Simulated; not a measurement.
# GaN: geometry relaxation (part 2 of 2)

Continued. System: GaN (P6₃mc, 4 atoms in the cell). Method: DFT, PBE, plane waves, PAW, no spin polarisation; cutoff 420 eV, 11×11×8 k-mesh, Gaussian smearing of 0.1 eV. The structure derives from a Materials Project entry.

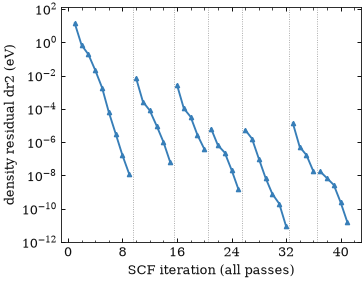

Convergence of the self-consistent field: density residual dr2 against the SCF iteration. The dotted lines part the SCF passes of the relaxation: geometry steps, rejected trials and re-solves on a re-selected basis. The 7 passes take 4 to 9 iterations each, 41 in all.

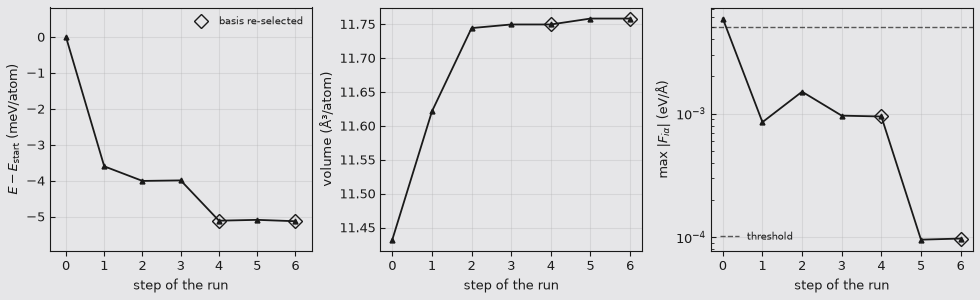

Progress of the relaxation, step by step (the first geometry is step 0 here and step 1 in the log).

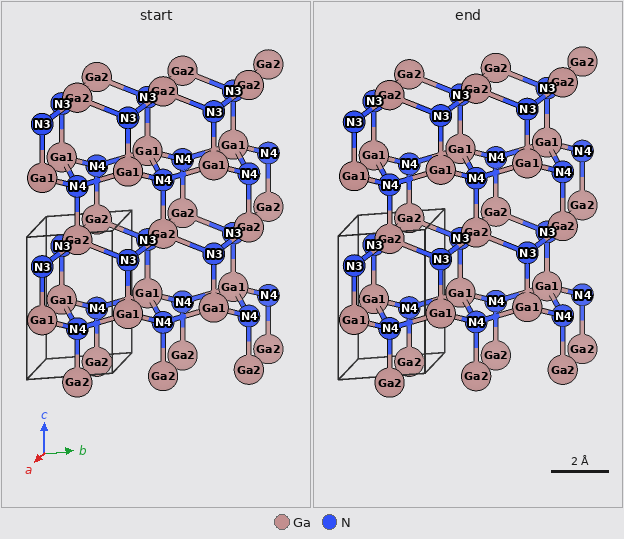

Before (left) and after (right) the relaxation, at one scale (ball-and-stick view of the cell of the calculation, repeated 2 × 3 × 2, seen slightly off an axis). The energy falls by 5.1 meV per atom in 4 geometry steps. The largest force component goes from 0.0059 to under 0.0001 eV/Å. Pressure: 5.16 GPa at the start and 0.00 GPa at the end. 1 further SCF at an unchanged geometry re-selected the plane-wave basis for the new cell. The atoms keep their places relative to the cell (all moves are under 0.005 Å). The drawn cell changes as follows: a = b 3.189 → 3.218 Å (+0.9 %), c 5.192 → 5.243 Å (+1.0 %); the volume changes by +2.9 %. Distances before and after: Ga1–N3 1.957 → 1.975 Å, Ga1–N4 1.949 → 1.967 Å. The space group stays P6_3mc (No. 186). The energy change given includes the shifts at the re-selections in mid-walk, which come without any move. A last SCF at the same geometry on a re-selected plane-wave basis shifts the energy by next to nothing (0.0 meV per atom). (Atoms are counted from 1 in the order of the input.)

```
basis re-selected at this cell: Δ(F+E_penalty+E_count) = -1.552e-4 eV, ΔP = +0.001 GPa vs the last step (what re-selecting the basis moved, of the pressure what is left beyond the Pulay correction that the steps carried, after the strain that the cell walked since its last selection, with what the two solves' SCF thresholds leave and, on support functions, any second-order correction that the steps lacked; it is no measure of the basis error at this ecutwfc). This SCF's stress stands 3.81e-3 GPa from its target on what of the cell is left free (relax.cell.stress_tol is 5.00e-2 GPa) and its largest allowed force component is 9.83e-5 eV/Å (relax.f_tol is 5.00e-3 eV/Å): within both
SCF converged after 5 iterations
Free energy (F): -8335.837503 eV
Harris-Foulkes:  -8335.837503 eV  (|F-HF|=9.09e-12)
Internal energy: -8335.837503 eV  (E = F + TS)
E sigma→0 (E₀):  -8335.837503 eV
Fermi energy:    10.118023 eV
--- Per-component energies (eV) ---
  E_band       = -24.100716
  E_kinetic    = 492.182744
  E_local      = -3949.677836  (includes V_loc(G=0)·N_el)
  E_nonlocal   = 948.672264
  E_hartree    = 1813.658876
  E_xc         = -256.803746
  E_vxc        = -267.226292  (∫ρ·V_xc dr)
  E_paw        = -4240.954075  (= ΣΔE_a)
  E_vpaw       = -875.369535  (= ΣTr[D̂ρ^β])
  E_aug_tail   = 0.000157  (compensation charges beyond the density's cutoff)
  E_ewald      = -3142.915886
  E_smearing   = -0.000000  (= −TS)
  E_closure    = -0.000000  (closes the sum)
  Σ components = -8335.837503   (vs F -8335.837503, Δ=0.00e0)
--- Forces (eV/Å), atoms counted from 1 ---
  atom   1  Ga    -0.00000000     0.00000000    -0.00009850
  atom   2  Ga    -0.00000000    -0.00000000    -0.00009850
  atom   3  N      0.00000000     0.00000000     0.00009805
  atom   4  N      0.00000000    -0.00000000     0.00009805
  max |Σ_I F_I| component: 8.85e-7 eV/Å
--- Stress (GPa, compression-positive) ---
        0.003810       0.000000       0.000000
        0.000000       0.003810      -0.000000
        0.000000      -0.000000       0.003192
  P = ⅓ Tr σ = 0.0036 GPa (0.036 kbar)
--- Band table (eV; the first three rows and the last of 80) ---
  k-point 0: bands = ["-6.4724", "-5.6707", "-4.2033", "-4.1892", "-4.1892", "-4.1340", "-4.1340", "-3.9609", "-3.9609", "-3.8715", "-3.8715", "-2.6170", "2.4005", "8.2652", "8.2652", "9.2246", "9.2608", "9.2608", "10.9712", "13.3282", "18.2813", "18.9970"]
  k-point 1: bands = ["-6.4295", "-5.6840", "-4.1898", "-4.1885", "-4.1885", "-4.1373", "-4.1373", "-3.9562", "-3.9562", "-3.8737", "-3.8737", "-2.7708", "2.6733", "8.3014", "8.3014", "8.7030", "9.2215", "9.2215", "11.4257", "13.3600", "18.1703", "19.0150"]
  k-point 2: bands = ["-6.3096", "-5.7292", "-4.1858", "-4.1858", "-4.1464", "-4.1464", "-4.1413", "-3.9434", "-3.9434", "-3.8806", "-3.8806", "-3.1304", "3.3888", "7.7152", "8.4048", "8.4048", "9.1093", "9.1093", "12.1951", "13.4334", "17.8961", "18.6262"]
  k-point 79: bands = ["-5.5245", "-5.5245", "-4.0850", "-4.0850", "-4.0619", "-4.0619", "-3.9445", "-3.9445", "-3.9120", "-3.9120", "-2.2159", "-2.2159", "3.2021", "3.2021", "5.3709", "5.3709", "7.8233", "7.8233", "15.2947", "15.2947", "16.7148", "16.7148"]
--- Relaxed structure (5 steps of the walk, 5 accepted, 2 SCFs on fresh bases) ---
  F+E_penalty+E_count = -8335.83750277 eV   max|allowed force component| = 9.828e-5 eV/Å   (the final SCF, on the basis selected at the relaxed cell)
  cell:  # Å, volume = 47.0327 Å³
    - [3.2183729185128582, 2.913406822596552e-11, 2.5408521684901133e-18]
    - [-1.60918645928166, 2.7871927062694337, -2.0097418913667468e-18]
    - [4.1371276599936355e-18, -1.3900130723846883e-18, 5.243202140797587]
  atoms:
    - { symbol: Ga, position: [0.6666666666666666, 0.33333333333333326, 0.4991367103283953] }
    - { symbol: Ga, position: [0.33333333333333326, 0.6666666666666665, 0.999136710328395] }
    - { symbol: N, position: [0.6666666666666666, 0.33333333333333326, 0.8758632896716049] }
    - { symbol: N, position: [0.33333333333333326, 0.6666666666666665, 0.37586328967160476] }
```

## Trajectory as extended XYZ (Å, eV, eV/Å), 7 frames, from step=1 to step=7
```
4
Lattice="3.1889 0.0000 0.0000 -1.5945 2.7617 0.0000 0.0000 0.0000 5.1924" Properties=species:S:1:pos:R:3:forces:R:3 step=1 energy=-8335.81699 pressure_GPa=5.16
Ga    1.5945    0.9206    2.5914    0.0000   0.0000   0.0059
Ga    0.0000    1.8411    5.1876    0.0000   0.0000   0.0059
N     1.5945    0.9206    4.5481    0.0000   0.0000  -0.0059
N     0.0000    1.8411    1.9519    0.0000   0.0000  -0.0059
4
Lattice="3.2055 0.0000 0.0000 -1.6027 2.7760 0.0000 0.0000 0.0000 5.2239" Properties=species:S:1:pos:R:3:forces:R:3 step=2 energy=-8335.83139 pressure_GPa=2.00
Ga    1.6027    0.9253    2.6076    0.0000   0.0000   0.0009
Ga    0.0000    1.8507    5.2196    0.0000   0.0000   0.0009
N     1.6027    0.9253    4.5752    0.0000   0.0000  -0.0009
N     0.0000    1.8507    1.9633    0.0000   0.0000  -0.0009
4
Lattice="3.2174 0.0000 0.0000 -1.6087 2.7863 0.0000 0.0000 0.0000 5.2403" Properties=species:S:1:pos:R:3:forces:R:3 step=3 energy=-8335.83302 pressure_GPa=0.08
Ga    1.6087    0.9288    2.6156    0.0000   0.0000  -0.0015
Ga    0.0000    1.8575    5.2357    0.0000   0.0000  -0.0015
N     1.6087    0.9288    4.5898    0.0000   0.0000   0.0015
N     0.0000    1.8575    1.9696    0.0000   0.0000   0.0015
4
Lattice="3.2176 0.0000 0.0000 -1.6088 2.7865 0.0000 0.0000 0.0000 5.2419" Properties=species:S:1:pos:R:3:forces:R:3 step=4 energy=-8335.83296 pressure_GPa=0.00
Ga    1.6088    0.9288    2.6164    0.0000   0.0000  -0.0010
Ga    0.0000    1.8577    5.2374    0.0000   0.0000  -0.0010
N     1.6088    0.9288    4.5911    0.0000   0.0000   0.0010
N     0.0000    1.8577    1.9702    0.0000   0.0000   0.0010
4
Lattice="3.2176 0.0000 0.0000 -1.6088 2.7865 0.0000 0.0000 0.0000 5.2419" Properties=species:S:1:pos:R:3:forces:R:3 step=5 energy=-8335.83744 pressure_GPa=0.13
Ga    1.6088    0.9288    2.6164    0.0000   0.0000  -0.0009
Ga    0.0000    1.8577    5.2374    0.0000   0.0000  -0.0009
N     1.6088    0.9288    4.5911    0.0000   0.0000   0.0009
N     0.0000    1.8577    1.9702    0.0000   0.0000   0.0009
4
Lattice="3.2184 0.0000 0.0000 -1.6092 2.7872 0.0000 0.0000 0.0000 5.2432" Properties=species:S:1:pos:R:3:forces:R:3 step=6 energy=-8335.83735 pressure_GPa=0.00
Ga    1.6092    0.9291    2.6171    0.0000   0.0000  -0.0001
Ga    0.0000    1.8581    5.2387    0.0000   0.0000  -0.0001
N     1.6092    0.9291    4.5923    0.0000   0.0000   0.0001
N     0.0000    1.8581    1.9707    0.0000   0.0000   0.0001
4
Lattice="3.2184 0.0000 0.0000 -1.6092 2.7872 0.0000 0.0000 0.0000 5.2432" Properties=species:S:1:pos:R:3:forces:R:3 step=7 energy=-8335.83750 pressure_GPa=0.00
Ga    1.6092    0.9291    2.6171    0.0000   0.0000  -0.0001
Ga    0.0000    1.8581    5.2387    0.0000   0.0000  -0.0001
N     1.6092    0.9291    4.5923    0.0000   0.0000   0.0001
N     0.0000    1.8581    1.9707    0.0000   0.0000   0.0001
```

The run was set up as follows.

## Input file
```yaml
crystal:
  lattice:
    - [3.1889304035, 0.0, 0.0]
    - [-1.5944652018, 2.7616947404, 0.0]
    - [0.0, 0.0, 5.19235725]
  atoms:
    - { symbol: Ga, position: [0.66666667, 0.33333333, 0.49908371] }
    - { symbol: Ga, position: [0.33333333, 0.66666667, 0.99908371] }
    - { symbol: "N", position: [0.66666667, 0.33333333, 0.87591629] }
    - { symbol: "N", position: [0.33333333, 0.66666667, 0.37591629] }
basis:
  ecutwfc: 420
kpoints:
  mp_grid: { grid: [11, 11, 8] }
hamiltonian:
  xc: pbe
scf:
  occupations: { method: gaussian, width: 0.1 }
  initial_density: { chi_scale: 0.0 }
output:
  forces: true
  eigenvalues: true
  stress: true
relax:
  adjacent_minimum: "off"
  f_tol: 0.005
  max_steps: 80
  cell: { stress_tol: 0.05 }
```

Run as:
```bash
dft run input.yaml --threads 8 --pin off --max-ram 16384MiB --backend cpu --events-out ev --progress --plain --runs-dir out
```

## Key numbers

- outcome: converged
- space group (tolerance 0.01 Å): P6₃mc (186)
- electrons treated: 36
- free energy: −8335.8375 eV
- Fermi energy: 10.118 eV
- gap on the k-point mesh: 1.71 eV
- pressure: 0.00 GPa
- final volume: 47.03 Å³
- largest force (length of the vector) at the end: under 0.001 eV/Å
- final cell: a = 3.218 Å, b = 3.218 Å, c = 5.243 Å, α = 90.00°, β = 90.00°, γ = 120.00°
- hardware: 8 threads of Arm Neoverse V2, 24 GiB of memory available, shared host
- wall time: 9.6 s (CPU time 56 s)
- peak memory: 0.5 GiB

## Notes

Settings noted for this run: scf.initial_density.chi_scale set to 0.0; kpoints.mp_grid.grid set to [11, 11, 8] (from [9, 9, 6]); scf.occupations.width set to 0.1 (from 0.02).
